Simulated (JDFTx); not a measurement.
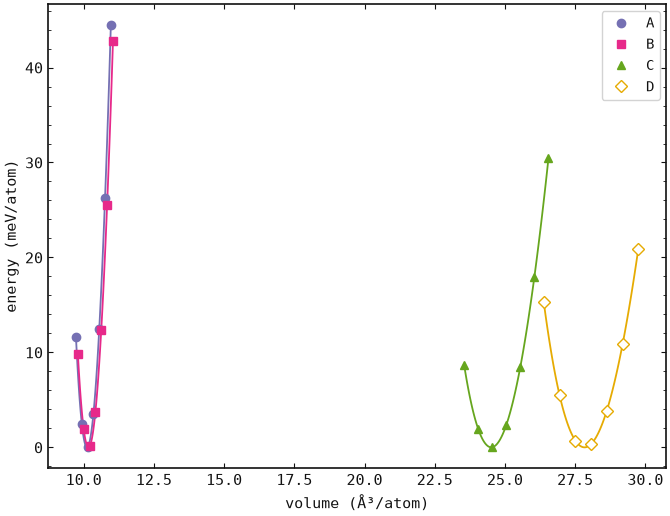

The picture above shows the energy against volume, with one curve for each compound, for AlN, HgS, HgSe and SiC (all in space group F-43m (No. 216)). The labels are replaced by letters.

How it was computed, with JDFTx 1.7.0 (patched build): plane-wave DFT, no spin polarisation; energies at scaled volumes of the given cell, shape and fractions fixed, counted from the fit's minimum, third-order Birch-Murnaghan fit. Level: LDA.

- occupations: Fermi–Dirac
- smearing width: 0.05 eV
- potentials: PseudoDojo SR LDA 0.4.1 standard

### Which letter stands for which compound?

A: SiC; B: AlN; C: HgS; D: HgSe.

Note: spin-orbit coupling left out, heavy elements (HgS, HgSe).
